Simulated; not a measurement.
System: CrBrO, space group Pmmn, 12 atoms in the cell.

Space group Pmmn:1 (No. 59). a = 3.219 Å, b = 3.848 Å, c = 8.327 Å, α = 90.00°, β = 90.00°, γ = 90.00°
```csv
atom,site,symmetry,x,y,z
Cr,2a,mm2,0.0000,0.0000,0.1020
O,2b,mm2,0.5000,0.0000,0.9650
Br,2b,mm2,0.5000,0.0000,0.3200
```

DFT with PBE, PAW plane waves, Ueff = 5.4 eV on Cr d, spin-polarised, 3×6×3 k mesh, 420 eV cutoff, Fermi-Dirac smearing of 0.1 eV.

What Bader charges does it give?

The Bader charges are Cr +1.71 e, Br −0.50 e and O −1.21 e. Summed over the cell, Cr gives up most (6.8 e) and O takes most (4.8 e). Br has the largest basins, 31.6 Å³ on average, and Cr the smallest, 8.6 Å³.

The atoms aren't at rest in this cell (largest force 1.5 eV/Å), so the relaxed material can differ. The cell is at 11 GPa in this functional.

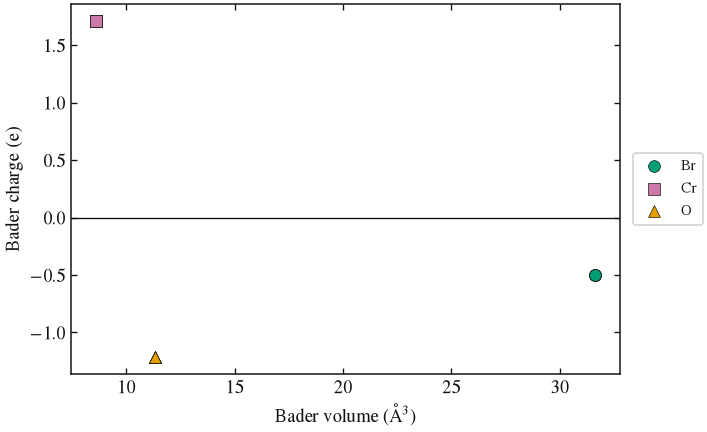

Bader charges of the atoms (positive: electrons lost), against the volumes of their basins.

The run behind this (12 atoms in its input) took 1.8 min of wall time on 2 threads (processor not recorded). Launch command: `dft run input.yaml --threads 2 --pin off --max-ram 5120MiB --backend cpu --events-out ev --progress --plain --runs-dir out`. The program was a development build.
